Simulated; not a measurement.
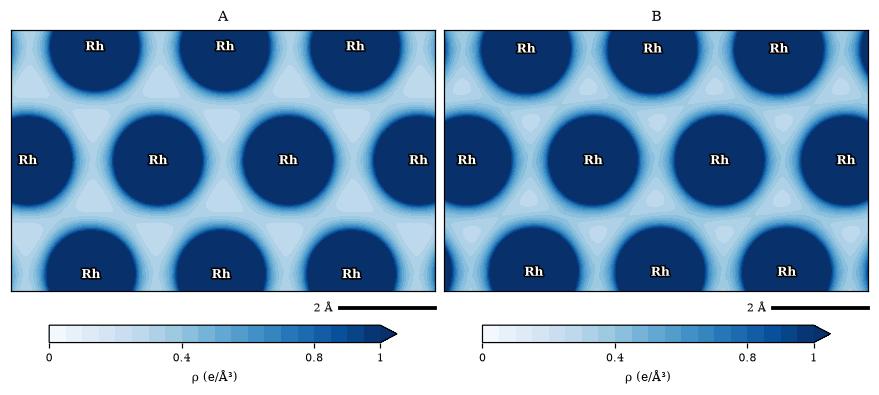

Rh. The valence pseudo-density of two cells that differ in size and shape, on the (100) plane of each (indices in the axes of the calculation cell), at one length scale and on one colour scale: A has 14.6 Å³ an atom and B 13.7.

All numbers below come from DFT, PBE, PAW with the program's default frozen-core files, scalar-relativistic.

Core electrons are frozen (PAW), and the valence fields are smoothed inside the atomic spheres.

The larger cell:

```xyz
1
Lattice="0.0000 1.9586 1.9016 1.9586 0.0000 1.9016 1.9586 1.9586 0.0000" Properties=species:S:1:pos:R:3 pbc="T T T"
Rh    0.0000    0.0000    0.0000
```

The smaller cell: a = 2.649 Å, b = 2.649 Å, c = 2.649 Å, α = 62.01°, β = 62.01°, γ = 62.01°.

What changes from the larger cell to the smaller?

Answer. From the larger cell to the smaller, the shortest Rh–Rh contact goes from 2.73 to 2.65 Å, and the density at its midpoint from 0.34 to 0.39 e/Å³; the pressure goes from −8 to 7 GPa.

Of two timed runs behind this, the shorter took 6.8 s of wall time and the longer 7.6 s, on one thread of Arm Neoverse V1. Launch command: `dft run input.yaml --threads 1 --pin off --max-ram 3072MiB --backend cpu --events-out ev --progress --plain --runs-dir out`. The hosts were shared, so the times are rough. The program was a development build.
